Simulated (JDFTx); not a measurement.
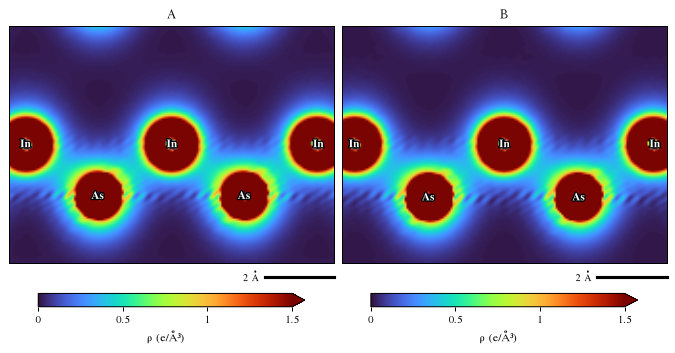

InAs. The valence electron density of two cells that differ in size, on the (011̄) plane of each (indices in the axes of the calculation cell), at one length scale and on one colour scale; one has 26.4 and the other 28.6 Å³ an atom.

Space group F-43m.

Computed with Kohn-Sham DFT of a periodic cell, PBEsol, PseudoDojo-SR-PBEsol-0.4.1-standard (JDFTx 1.7.0 (patched build)).

The density is the valence pseudo-density of a pseudopotential calculation; it isn't the true density close to the nuclei.

**Which panel shows the smaller cell, and what does the compression change?**

Panel A is the smaller cell, by 8 % in volume. From the larger cell to the smaller, the shortest In–As contact goes from 2.65 to 2.58 Å, and the density at its midpoint from 0.41 to 0.46 e/Å³; the pressure goes from −0.7 to 4.4 GPa.

Of two timed runs behind this (PBEsol equation of state; inputs of 2 atoms), the shorter needed 2.8 min of wall time and the longer 2.9 min, on one thread of Intel Xeon Platinum 8259CL (Skylake/Cascade Lake). The hosts were shared, so the times are rough.
